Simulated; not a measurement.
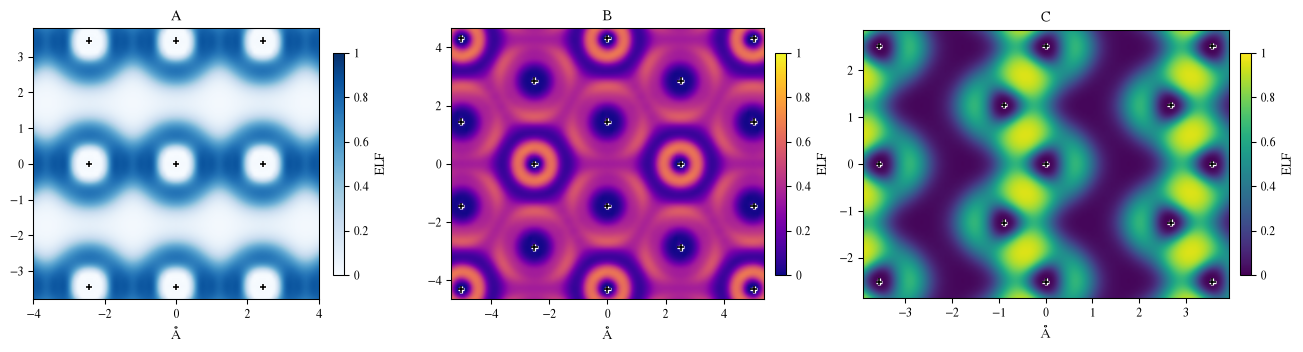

The ELF of 3 systems, each on a plane through atoms (crosses mark nuclei in the plane).

Level of theory: DFT r2SCAN, scalar-relativistic, plane waves, PAW.

System 1: C, the (101) plane of the conventional cell. Space group Fd-3m.

```xyz
8
Lattice="3.5603 0.0000 0.0000 0.0000 3.5603 0.0000 0.0000 0.0000 3.5603" Properties=species:S:1:pos:R:3 pbc="T T T"
C     1.7801    0.0000    0.0000
C     0.0000    1.7801    0.0000
C     0.0000    0.0000    1.7801
C     1.7801    1.7801    1.7801
C     2.6702    0.8901    0.8901
C     0.8901    2.6702    0.8901
C     0.8901    0.8901    2.6702
C     2.6702    2.6702    2.6702
```

System 2: TiGe2, the (001) plane of the conventional cell. Space group Fddd; computed without spin polarisation.

System 3: P, the (110) plane of the conventional cell. Space group Pm-3m; computed without spin polarisation.

```xyz
1
Lattice="2.4373 0.0000 0.0000 0.0000 2.4373 0.0000 0.0000 0.0000 2.4373" Properties=species:S:1:pos:R:3 pbc="T T T"
P     0.0000    0.0000    0.0000
```

Which map belongs to which system?

Panel A is system 3, P: the plane holds P. P–P (2.44 Å): the ELF peaks at about 0.85 between the atoms. Panel B is system 2, TiGe2: the plane holds Ti and Ge. Ti–Ge (2.86 Å): the ELF is about 0.40 at the midpoint. Panel C is system 1, C: the plane holds C. C–C (1.54 Å): the ELF peaks at about 0.95 between the atoms (localised, covalent bonding).

Cost: 3 timed runs behind this (r2SCAN cell relaxation) needed 6.2 s to 11 min of wall time each, on one thread of Arm Neoverse V1 or Intel Xeon Platinum 8259CL (Skylake/Cascade Lake). Launch command: `dft run input.yaml --threads 1 --pin off --max-ram 2560MiB --backend cpu --events-out ev --progress --plain --runs-dir out`. The hosts were shared, so the times are rough. The program was a development build.
